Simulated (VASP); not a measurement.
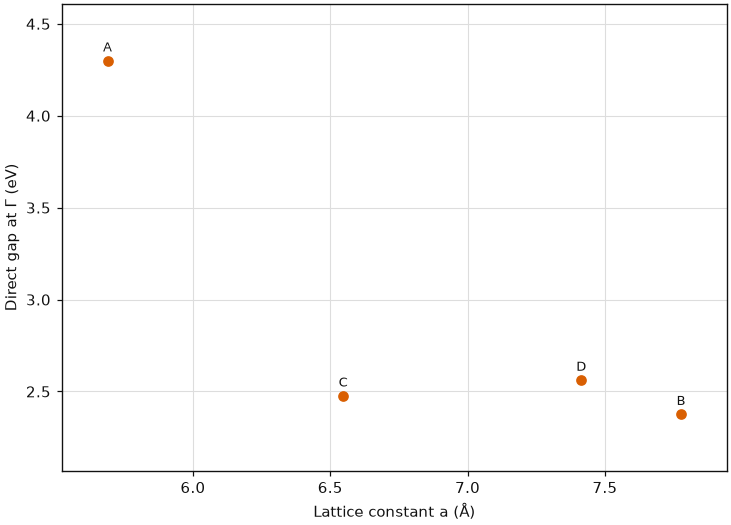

Direct gap at Γ, for four antifluorite-type crystals against the lattice constant, each in its database cell. All by VASP with PBE, without spin-orbit coupling, no moments; potentials: VASP PAW PBE potentials, release 64 (S, Li_sv); VASP PAW PBE potentials, release 64 (S, Na_pv); VASP PAW PBE potentials, release 64 (K_sv, S); VASP PAW PBE potentials, release 64 (Rb_sv, S).

> Which letter is which compound? They are Rb2S, Na2S, K2S and Li2S.

A is Li2S; B is Rb2S; C is Na2S; D is K2S.

> How does the value at Γ change from Li to Rb?

Li2S 4.30, Na2S 2.48, K2S 2.56 and Rb2S 2.38 eV: it doesn't move in one direction down the group.

| compound | a (Å) | k mesh | Γ (eV) | smallest gap found (eV) |
| --- | --- | --- | --- | --- |
| Li2S | 5.689 | 8×8×8 | 4.30 | 3.39 |
| Na2S | 6.547 | 7×7×7 | 2.48 | 2.48 |
| K2S | 7.414 | 6×6×6 | 2.56 | 2.37 |
| Rb2S | 7.777 | 6×6×6 | 2.38 | 2.01 |

LDA, GGA and most meta-GGA functionals understate gaps. K2S: the cell is a database's computed one. Rb2S: the cell comes from a database of computed structures, and whether it is the stable form of this composition wasn't checked. The cells aren't all at rest for this functional, so they lie at different pressures. In Li2S, K2S and Rb2S the smallest gap is indirect or lies off these points.

Timing: 4 timed runs behind this (PBE single point; inputs of 3 atoms) took 25 to 75 s of wall time each, on one MPI rank of various AMD EPYC and Intel Xeon processors. Launch command: `mpirun -np 1 vasp_std > vasp.out`. The hosts were shared with other jobs, which can slow a run.
